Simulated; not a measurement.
# Ti: geometry relaxation (part 1 of 2)

Ti (slab, 4 atoms in the cell), computed with DFT r2SCAN, scalar-relativistic, plane waves, PAW, no spin polarisation.

The structure derives from an entry of the Crystallography Open Database. The input holds or restrains some coordinates. It belongs to a series of runs on one base structure; here: clean slab, lower half held. Figures and captions count atoms from 1; the log counts them from 0 in places.

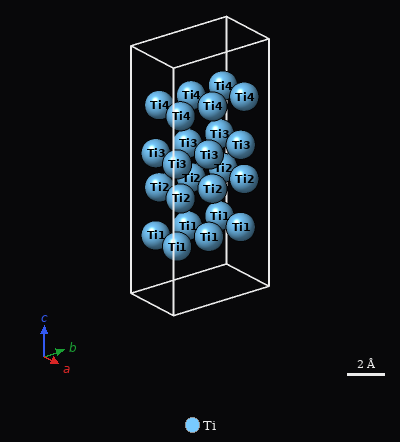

**Figure 1.** The input geometry (spheres-only view of the 2 × 3 repeat of the cell, with the vacuum cut short, seen slightly off an axis; atoms are numbered from 1 in the order of the input). An atom can appear more than once, as a periodic image.

## Results in brief

| quantity | value |
| --- | --- |
| outcome | converged under the restraints of the input |
| electrons treated | 48 |
| free energy | −10015.3879 eV |
| work function, top face | 4.55 eV |
| work function, bottom face | 4.65 eV |
| Fermi energy | 2.541 eV |
| gap on the k-point mesh | none (metallic) |
| final volume | 178.80 Å³ |
| work function (upper face) | 4.55 eV |
| largest force (length of the vector) at the end, held atoms and coordinates included | 0.641 eV/Å |
| hardware | 1 thread of Intel Xeon @ 2.50GHz (Skylake/Cascade Lake), 64 GiB of memory available, shared host |
| wall time | 96 s |
| peak memory | 0.88 GiB |

The program warns: the exchange-correlation potential is rough where the density is thin.

## Input file
```yaml
crystal:
  lattice:
    - [2.9357969427, 0.0, 0.0]
    - [-1.4678984714, 2.5424747328, 0.0]
    - [0.0, 0.0, 23.9542893585]
  atoms:
    - { symbol: Ti, position: [0.6666666667, 0.3333333333, 0.3548425033] }
    - { symbol: Ti, position: [0.3333333333, 0.6666666667, 0.4516141678] }
    - { symbol: Ti, position: [0.6666666667, 0.3333333333, 0.5483858322] }
    - { symbol: Ti, position: [0.3333333333, 0.6666666667, 0.6451574967] }
basis:
  ecutwfc: 500
kpoints:
  mp_grid: { grid: [12, 12, 1] }
hamiltonian:
  xc: r2scan
scf:
  occupations: { method: gaussian, width: 0.1 }
output:
  forces: true
  eigenvalues: true
  write_density: true
  write_potential: true
  elf: true
  volumetric_format: npy
relax:
  adjacent_minimum: "off"
  f_tol: 0.03
  max_steps: 70
  constraints: [{ sites: [0, 1] }]
efield:
  axis: 3
  dipole_correction: true
  ramp_width: 0.04
```

Run as:
```bash
dft run input.yaml --threads 1 --pin off --max-ram 2560MiB --backend cpu --events-out ev --progress --plain --runs-dir out
```

## What the program printed
```
Engine: dft, x86_64-unknown-linux-gnu
Pseudopotentials: kind: paw
Pseudopotential: Ti, paw, valence charge 12, recommended cutoff 500 eV (meta_gga), Ti.paw
Functional definition: r2SCAN
  parameter k0 = 0.174
  parameter k1 = 0.065
  parameter a1 = 4.9479
  exchange = r2scan_x(k0 = k0, k1 = k1, a1 = a1)
  correlation = r2scan_c
Crystal: 4 atoms, lattice volume = 178.799 Å³
Basis set: ecut = 500 eV, 4599 PW (Γ), exchange–correlation on 96×96×720 points (64 copies of the dense FFT grid, shifted against one another)
Bands: 29, of which v1, the nominal top of the filled ones, is band 24 counted from 1 (23 counted from 0)
Symmetry: 6 space group operations
k-points: 19 of 144 (time reversal used)
Non-local potential: Ti, projectors of the file, l = 0: 3, l = 1: 2, l = 2: 3, l = 3: 1
PAW form: soft (Blöchl's): semilocal exchange-correlation on the pseudo side does not see the compensation charge
PAW frozen core: Ti, regenerated for the run's functional (the file was generated under x = pbe(κ = 0.804, μ = 0.2195149727645171), c = pbe(β = 0.06672455060314922))
PAW one-centre angular grid: Ti, 590 points (default); XC on 160 Gauss nodes
Initial density: superposition of atomic densities (neutral atoms: chi_scale 0, normalization atom), corrected by the library's trained network
Initial wavefunctions: pseudopotential atomic-orbital guess
Functional: x = r2scan, c = r2scan; τ floored in thin density (d = 2e-4 eV/Å³)
SCF iter   1: F=—  HF=-10015.279139 eV  |F-HF|=—  |Δ(HF+E_count)|=         —  Δρ=1.23e-2  dr2=5.52e-1  dr2_τ=3.37e-2  ethr=1.77e-3  p=0.000 e·Å  D=1.66e-13 V/Å  ΔV_dip=-0.00 eV  dr2_dipole=5.63e-7  V_vac-E_F(+/−)=3.97/3.97 eV  ⟨swp⟩=8.2  Hψ=2725  notcnv=0
efield: sawtooth ramp at fractional position 0.9800 (placed from the atoms, in the widest stretch of the axis that holds none; the zero of the levels goes with the place), width 0.0400; the density the first Hamiltonian is built on has a dipole p = 0.000 e·Å; the dipole correction subtracts the counter field D = 1.66e-13 V/Å, which shifts the + side's vacuum level by -0.00 eV against the − side's; the planar-averaged density in the ramp window peaks in size at 5.1e-5 e/Å³
preconditioner: auto → LDOS  [metal: Δε(μ)=0.044 eV  Ē_g=2.332 eV  σ=0.100 eV  W_gap=0.24  n_scr=16 (ndim 8)  ℏωp=11.1 eV  f_vac=0.535  D(μ)=6.96/eV (n_scr^D=62)  β→1.0]
SCF iter   2: F=—  HF=-10015.329164 eV  |F-HF|=—  |Δ(HF+E_count)|=   5.00e-2  Δρ=9.07e-3  dr2=1.79e-1  dr2_τ=1.57e-2  ethr=1.15e-3  p=0.000 e·Å  D=9.74e-6 V/Å  ΔV_dip=-0.00 eV  dr2_dipole=2.77e-10  V_vac-E_F(+/−)=4.54/4.54 eV  ⟨swp⟩=3.4  Hψ=1271  notcnv=0  defer=1
SCF iter   3: F=—  HF=-10015.328462 eV  |F-HF|=—  |Δ(HF+E_count)|=   7.02e-4  Δρ=2.04e-3  dr2=1.66e-2  dr2_τ=2.43e-4  ethr=3.72e-4  p=0.000 e·Å  D=9.03e-6 V/Å  ΔV_dip=-0.00 eV  dr2_dipole=2.92e-7  V_vac-E_F(+/−)=4.42/4.42 eV  ⟨swp⟩=3.6  Hψ=1254  notcnv=0  defer=1
SCF iter   4: F=—  HF=-10015.327605 eV  |F-HF|=—  |Δ(HF+E_count)|=   8.56e-4  Δρ=6.35e-4  dr2=1.43e-3  dr2_τ=1.48e-5  ethr=3.46e-5  p=0.000 e·Å  D=2.61e-6 V/Å  ΔV_dip=-0.00 eV  dr2_dipole=1.72e-7  V_vac-E_F(+/−)=4.54/4.54 eV  ⟨swp⟩=2.2  Hψ=688  notcnv=0  defer=1
SCF iter   5: F=—  HF=-10015.328421 eV  |F-HF|=—  |Δ(HF+E_count)|=   8.16e-4  Δρ=4.98e-4  dr2=8.23e-4  dr2_τ=4.16e-5  ethr=2.97e-6  p=0.000 e·Å  D=2.78e-6 V/Å  ΔV_dip=-0.00 eV  dr2_dipole=3.41e-9  V_vac-E_F(+/−)=4.58/4.58 eV  ⟨swp⟩=3.4  Hψ=1173  notcnv=0  defer=1
SCF iter   6: F=—  HF=-10015.328414 eV  |F-HF|=—  |Δ(HF+E_count)|=   7.85e-6  Δρ=1.15e-4  dr2=4.08e-5  dr2_τ=3.70e-7  ethr=1.71e-6  p=0.000 e·Å  D=1.57e-6 V/Å  ΔV_dip=-0.00 eV  dr2_dipole=1.23e-11  V_vac-E_F(+/−)=4.60/4.60 eV  ⟨swp⟩=2.1  Hψ=671  notcnv=0  defer=1
SCF iter   7: F=-10015.328466 eV  HF=-10015.328475 eV  |F-HF|=8.90e-6  |Δ(HF+E_count)|=   6.10e-5  Δρ=5.60e-5  dr2=1.66e-5  dr2_τ=2.31e-7  ethr=4.69e-8  p=0.000 e·Å  D=1.12e-7 V/Å  ΔV_dip=-0.00 eV  dr2_dipole=6.91e-10  V_vac-E_F(+/−)=4.62/4.62 eV  ⟨swp⟩=17.3  Hψ=5706  notcnv=0
SCF 1 converged in 7 iterations: F = -10015.328466 eV  dr2 = 1.66e-5
  greatest PAW one-centre occupation: 1.000 electrons in one spin orbital (limit 2), on the Ti atom at site 0 (counted from 0), in its partial waves of l = 1
relax step   1: F+E_penalty+E_count = -10015.32846566 eV  Δ(F+E_penalty+E_count) = +0.000e0 eV  max|allowed force component| = 7.461e-1 eV/Å  Δτ_max = 0.0000 Å  (7 SCF iters, dr2 threshold 2.25e-5 eV, accepted)
Initial density: handed on by an earlier stage of this run
Initial wavefunctions: those handed on with the density
SCF iter   1: F=—  HF=-10014.890647 eV  |F-HF|=—  |Δ(HF+E_count)|=         —  Δρ=1.55e-2  dr2=3.54e0  dr2_τ=1.91e0  ethr=3.10e-3  p=0.000 e·Å  D=6.06e-8 V/Å  ΔV_dip=-0.00 eV  dr2_dipole=5.80e-1  V_vac-E_F(+/−)=4.62/4.62 eV  ⟨swp⟩=6.1  Hψ=1974  notcnv=0
efield: sawtooth ramp at fractional position 0.9800 (handed on by an earlier solve), width 0.0400; the density the first Hamiltonian is built on has a dipole p = 0.000 e·Å; the dipole correction subtracts the counter field D = 6.06e-8 V/Å, which shifts the + side's vacuum level by -0.00 eV against the − side's; the planar-averaged density in the ramp window peaks in size at 7.1e-7 e/Å³
preconditioner: auto → LDOS  [metal: Δε(μ)=0.012 eV  Ē_g=2.340 eV  σ=0.100 eV  W_gap=0.07  n_scr=16 (ndim 8)  ℏωp=11.1 eV  f_vac=0.538  D(μ)=6.71/eV (n_scr^D=60)  β→1.0]
SCF iter   2: F=—  HF=-10015.400166 eV  |F-HF|=—  |Δ(HF+E_count)|=   5.10e-1  Δρ=9.22e-3  dr2=6.38e-1  dr2_τ=2.44e-2  ethr=3.10e-3  p=0.016 e·Å  D=1.62e-2 V/Å  ΔV_dip=-0.39 eV  dr2_dipole=7.78e-3  V_vac-E_F(+/−)=4.24/4.63 eV  ⟨swp⟩=2.3  Hψ=954  notcnv=0  defer=2
SCF iter   3: F=—  HF=-10015.369844 eV  |F-HF|=—  |Δ(HF+E_count)|=   3.03e-2  Δρ=3.07e-3  dr2=2.34e-1  dr2_τ=8.88e-4  ethr=1.33e-3  p=0.008 e·Å  D=8.56e-3 V/Å  ΔV_dip=-0.21 eV  dr2_dipole=9.11e-2  V_vac-E_F(+/−)=4.46/4.66 eV  ⟨swp⟩=2.6  Hψ=850  notcnv=0  defer=1
SCF iter   4: F=—  HF=-10015.366834 eV  |F-HF|=—  |Δ(HF+E_count)|=   3.01e-3  Δρ=1.25e-3  dr2=2.89e-2  dr2_τ=1.16e-4  ethr=4.88e-4  p=0.008 e·Å  D=7.76e-3 V/Å  ΔV_dip=-0.19 eV  dr2_dipole=8.92e-3  V_vac-E_F(+/−)=4.47/4.65 eV  ⟨swp⟩=1.4  Hψ=605  notcnv=0  defer=1
SCF iter   5: F=—  HF=-10015.365943 eV  |F-HF|=—  |Δ(HF+E_count)|=   8.91e-4  Δρ=2.34e-4  dr2=5.36e-4  dr2_τ=2.38e-5  ethr=6.03e-5  p=0.008 e·Å  D=8.15e-3 V/Å  ΔV_dip=-0.20 eV  dr2_dipole=2.18e-4  V_vac-E_F(+/−)=4.46/4.66 eV  ⟨swp⟩=1.9  Hψ=625  notcnv=0  defer=1
SCF iter   6: F=-10015.365936 eV  HF=-10015.365937 eV  |F-HF|=1.23e-6  |Δ(HF+E_count)|=   5.87e-6  Δρ=9.54e-5  dr2=2.89e-5  dr2_τ=4.98e-7  ethr=7.25e-8  p=0.008 e·Å  D=8.22e-3 V/Å  ΔV_dip=-0.20 eV  dr2_dipole=2.46e-6  V_vac-E_F(+/−)=4.46/4.66 eV  ⟨swp⟩=16.5  Hψ=5804  notcnv=0
SCF 2 converged in 6 iterations: F = -10015.365936 eV  dr2 = 2.89e-5
  Residual-converged pass: ⟨swp⟩=1.1  Hψ=628  notcnv=0  max |occ|·‖R‖ = 7.0e-9 eV (tolerance 1.0e-8 eV)  dr2=2.89e-5  dr2_τ=4.98e-7  dr2_onsite=7.36e-7  max |Δocc| = 4.1e-10
  greatest PAW one-centre occupation: 1.000 electrons in one spin orbital (limit 2), on the Ti atom at site 2 (counted from 0), in its partial waves of l = 1
relax step   2: F+E_penalty+E_count = -10015.36593602 eV  Δ(F+E_penalty+E_count) = -3.747e-2 eV  max|allowed force component| = 5.538e-1 eV/Å  Δτ_max = 0.1276 Å  (6 SCF iters, dr2 threshold 3.48e-5 eV, accepted)
iter 1 solved again at ethr=1.81e-3 eV; its pass at ethr=3.10e-3 eV (dr2=8.70e-1 eV) is discarded
SCF iter   1: F=—  HF=-10015.246639 eV  |F-HF|=—  |Δ(HF+E_count)|=         —  Δρ=5.93e-3  dr2=6.37e-1  dr2_τ=2.63e-1  ethr=1.81e-3  p=0.008 e·Å  D=8.22e-3 V/Å  ΔV_dip=-0.20 eV  dr2_dipole=1.30e-1  V_vac-E_F(+/−)=4.45/4.64 eV  ⟨swp⟩=1.2  Hψ=1933  notcnv=0
efield: sawtooth ramp at fractional position 0.9800 (handed on by an earlier solve), width 0.0400; the density the first Hamiltonian is built on has a dipole p = 0.008 e·Å; the dipole correction subtracts the counter field D = 8.22e-3 V/Å, which shifts the + side's vacuum level by -0.20 eV against the − side's; the planar-averaged density in the ramp window peaks in size at 3.6e-6 e/Å³
preconditioner: auto → LDOS  [metal: Δε(μ)=0.045 eV  Ē_g=2.310 eV  σ=0.100 eV  W_gap=0.25  n_scr=16 (ndim 8)  ℏωp=11.1 eV  f_vac=0.535  D(μ)=8.15/eV (n_scr^D=86)  β→1.0]
SCF iter   2: F=—  HF=-10015.387778 eV  |F-HF|=—  |Δ(HF+E_count)|=   1.41e-1  Δρ=3.35e-3  dr2=9.83e-2  dr2_τ=2.90e-3  ethr=1.33e-3  p=0.004 e·Å  D=3.61e-3 V/Å  ΔV_dip=-0.09 eV  dr2_dipole=1.28e-2  V_vac-E_F(+/−)=4.59/4.67 eV  ⟨swp⟩=2.8  Hψ=844  notcnv=0  defer=1
SCF iter   3: F=—  HF=-10015.387970 eV  |F-HF|=—  |Δ(HF+E_count)|=   1.91e-4  Δρ=9.14e-4  dr2=3.21e-3  dr2_τ=1.09e-4  ethr=2.05e-4  p=0.005 e·Å  D=5.13e-3 V/Å  ΔV_dip=-0.12 eV  dr2_dipole=8.18e-5  V_vac-E_F(+/−)=4.53/4.66 eV  ⟨swp⟩=2.2  Hψ=826  notcnv=0  defer=1
SCF iter   4: F=—  HF=-10015.387812 eV  |F-HF|=—  |Δ(HF+E_count)|=   1.57e-4  Δρ=3.84e-4  dr2=5.16e-4  dr2_τ=1.01e-5  ethr=6.70e-6  p=0.004 e·Å  D=4.46e-3 V/Å  ΔV_dip=-0.11 eV  dr2_dipole=4.15e-5  V_vac-E_F(+/−)=4.55/4.66 eV  ⟨swp⟩=2.9  Hψ=969  notcnv=0  defer=1
SCF iter   5: F=-10015.387892 eV  HF=-10015.387881 eV  |F-HF|=1.09e-5  |Δ(HF+E_count)|=   6.89e-5  Δρ=9.40e-5  dr2=1.46e-5  dr2_τ=1.28e-6  ethr=3.99e-8  p=0.004 e·Å  D=4.22e-3 V/Å  ΔV_dip=-0.10 eV  dr2_dipole=1.98e-6  V_vac-E_F(+/−)=4.55/4.65 eV  ⟨swp⟩=15.2  Hψ=5628  notcnv=0
SCF 3 converged in 5 iterations: F = -10015.387892 eV  dr2 = 1.46e-5
  Residual-converged pass: ⟨swp⟩=1.1  Hψ=629  notcnv=0  max |occ|·‖R‖ = 7.0e-9 eV (tolerance 1.0e-8 eV)  dr2=1.46e-5  dr2_τ=1.28e-6  dr2_onsite=7.91e-7  max |Δocc| = 2.2e-10
relax step   3: F+E_penalty+E_count = -10015.38789186 eV  Δ(F+E_penalty+E_count) = -2.196e-2 eV  max|allowed force component| = 9.627e-3 eV/Å  Δτ_max = 0.0597 Å  (5 SCF iters, dr2 threshold 1.92e-5 eV, accepted)
iter 1 solved again at ethr=3.04e-8 eV; its pass at ethr=3.10e-3 eV (dr2=1.46e-5 eV) is discarded
SCF iter   1: F=—  HF=-10015.387881 eV  |F-HF|=—  |Δ(HF+E_count)|=         —  Δρ=9.40e-5  dr2=1.46e-5  dr2_τ=1.28e-6  ethr=3.04e-8  p=0.004 e·Å  D=4.22e-3 V/Å  ΔV_dip=-0.10 eV  dr2_dipole=1.98e-6  V_vac-E_F(+/−)=4.55/4.65 eV  ⟨swp⟩=1.0  Hψ=1558  notcnv=0
efield: sawtooth ramp at fractional position 0.9800 (handed on by an earlier solve), width 0.0400; the density the first Hamiltonian is built on has a dipole p = 0.004 e·Å; the dipole correction subtracts the counter field D = 4.22e-3 V/Å, which shifts the + side's vacuum level by -0.10 eV against the − side's; the planar-averaged density in the ramp window peaks in size at 3.0e-6 e/Å³
preconditioner: auto → LDOS  [metal: Δε(μ)=0.019 eV  Ē_g=2.311 eV  σ=0.100 eV  W_gap=0.11  n_scr=16 (ndim 8)  ℏωp=11.1 eV  f_vac=0.535  D(μ)=8.09/eV (n_scr^D=86)  β→1.0]
SCF iter   2: F=—  HF=-10015.387900 eV  |F-HF|=—  |Δ(HF+E_count)|=   1.91e-5  Δρ=4.79e-5  dr2=9.68e-6  dr2_τ=1.55e-7  ethr=3.04e-8  p=0.004 e·Å  D=4.16e-3 V/Å  ΔV_dip=-0.10 eV  dr2_dipole=1.64e-6  V_vac-E_F(+/−)=4.55/4.65 eV  ⟨swp⟩=3.1  Hψ=1116  notcnv=0
SCF iter   3: F=—  HF=-10015.387901 eV  |F-HF|=—  |Δ(HF+E_count)|=   9.80e-7  Δρ=2.57e-5  dr2=3.22e-6  dr2_τ=6.86e-8  ethr=2.02e-8  p=0.004 e·Å  D=4.13e-3 V/Å  ΔV_dip=-0.10 eV  dr2_dipole=8.16e-7  V_vac-E_F(+/−)=4.55/4.65 eV  ⟨swp⟩=2.5  Hψ=872  notcnv=0
SCF iter   4: F=—  HF=-10015.387902 eV  |F-HF|=—  |Δ(HF+E_count)|=   7.63e-7  Δρ=1.04e-5  dr2=3.24e-7  dr2_τ=8.37e-9  ethr=6.71e-9  p=0.004 e·Å  D=4.13e-3 V/Å  ΔV_dip=-0.10 eV  dr2_dipole=6.93e-9  V_vac-E_F(+/−)=4.55/4.65 eV  ⟨swp⟩=2.3  Hψ=730  notcnv=0
SCF iter   5: F=-10015.387902 eV  HF=-10015.387902 eV  |F-HF|=3.84e-8  |Δ(HF+E_count)|=   7.67e-8  Δρ=3.73e-6  dr2=6.52e-8  dr2_τ=1.96e-9  ethr=2.08e-10  p=0.004 e·Å  D=4.13e-3 V/Å  ΔV_dip=-0.10 eV  dr2_dipole=2.44e-9  V_vac-E_F(+/−)=4.55/4.65 eV  ⟨swp⟩=11.5  Hψ=3982  notcnv=0
SCF 4 converged in 5 iterations: F = -10015.387902 eV  dr2 = 6.52e-8
relax step   4: F+E_penalty+E_count = -10015.38790181 eV  Δ(F+E_penalty+E_count) = -9.958e-6 eV  max|allowed force component| = 1.040e-2 eV/Å  Δτ_max = 0.0000 Å  (5 SCF iters, accepted)
iter 1 solved again at ethr=1.36e-10 eV; its pass at ethr=3.10e-3 eV (dr2=6.51e-8 eV) is discarded
SCF iter   1: F=—  HF=-10015.387902 eV  |F-HF|=—  |Δ(HF+E_count)|=         —  Δρ=3.73e-6  dr2=6.52e-8  dr2_τ=1.96e-9  ethr=1.36e-10  p=0.004 e·Å  D=4.13e-3 V/Å  ΔV_dip=-0.10 eV  dr2_dipole=2.44e-9  V_vac-E_F(+/−)=4.55/4.65 eV  ⟨swp⟩=1.0  Hψ=2712  notcnv=0
efield: sawtooth ramp at fractional position 0.9800 (kept from the solve that this one continues, or follows in the run), width 0.0400; the density the first Hamiltonian is built on has a dipole p = 0.004 e·Å; the dipole correction subtracts the counter field D = 4.13e-3 V/Å, which shifts the + side's vacuum level by -0.10 eV against the − side's; the planar-averaged density in the ramp window peaks in size at 2.6e-6 e/Å³
preconditioner: auto → LDOS  [metal: Δε(μ)=0.019 eV  Ē_g=2.312 eV  σ=0.100 eV  W_gap=0.11  n_scr=16 (ndim 8)  ℏωp=11.1 eV  f_vac=0.535  D(μ)=8.09/eV (n_scr^D=86)  β→1.0]
SCF iter   2: F=-10015.387902 eV  HF=-10015.387902 eV  |F-HF|=3.33e-8  |Δ(HF+E_count)|=   1.02e-8  Δρ=3.27e-6  dr2=4.69e-8  dr2_τ=1.26e-9  ethr=1.36e-10  p=0.004 e·Å  D=4.14e-3 V/Å  ΔV_dip=-0.10 eV  dr2_dipole=3.76e-11  V_vac-E_F(+/−)=4.55/4.65 eV  ⟨swp⟩=10.4  Hψ=3627  notcnv=0
SCF 5 converged in 2 iterations: F = -10015.387902 eV  dr2 = 4.69e-8
```

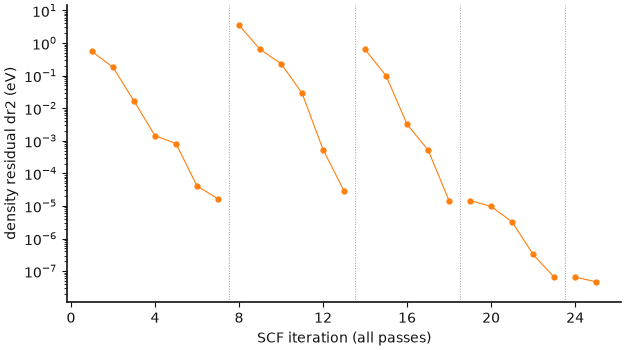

**Figure 2.** Convergence of the self-consistent field: density residual dr2 against the SCF iteration. Dotted lines part the SCF passes that the log prints in full.
